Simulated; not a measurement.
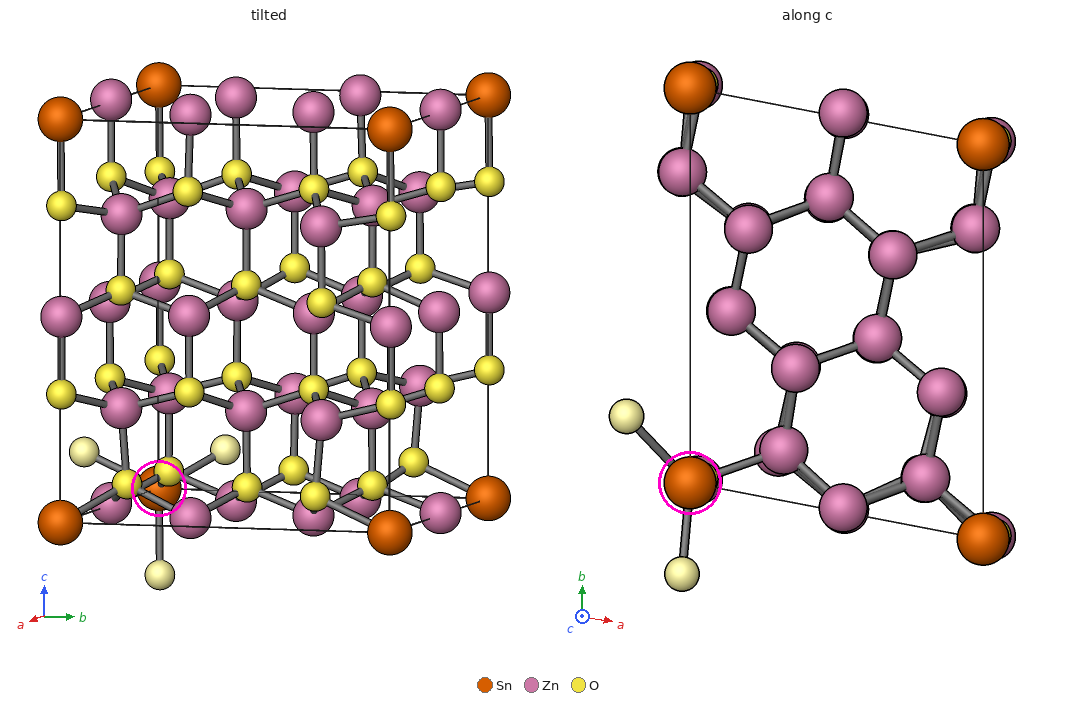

The crystal in a ball-and-stick representation, seen slightly off an axis and along the c axis. The parallelepiped is the cell (the run's own, in a reduced setting). The neighbours of the ringed atom that lie outside the box are added in fainter colours.

Cell dimensions are a = 6.499 Å, b = 8.597 Å, c = 10.411 Å, α = 90.00°, β = 90.00°, γ = 100.89°.

Bonds are drawn for O–Sn up to 2.67 Å, O–Zn up to 2.44 Å (cut-off distances).

The composition is Zn₂₃SnO₂₄.

> Give the coordination environment of Zn.

Four O in a distorted tetrahedral arrangement at about 2.0 Å.

> Is the bonded network molecular, chain-like, layered or three-dimensional?

The bonds build a three-dimensional framework.

The model was built from a measured structure from the Crystallography Open Database, repeated into a supercell with a point defect put in. The atoms were relaxed in a fixed cell with DFT, PBE, plane-wave PAW, scalar-relativistic.

At this level of theory the cell isn't at rest (compressed, at 8 GPa), so its distances can differ from those at equilibrium, the more so the softer the solid.

Timing: a run of the calculation behind this (48 atoms in its input) took 2 min on 4 threads of Intel Xeon 6975P-C (Granite Rapids), with a peak memory of 3.9 GiB. Launch command: `dft run input.yaml --threads 4 --pin off --max-ram 8192MiB --backend cpu --events-out ev --progress --plain --runs-dir out`. The host was shared with other jobs. The program was a development build.
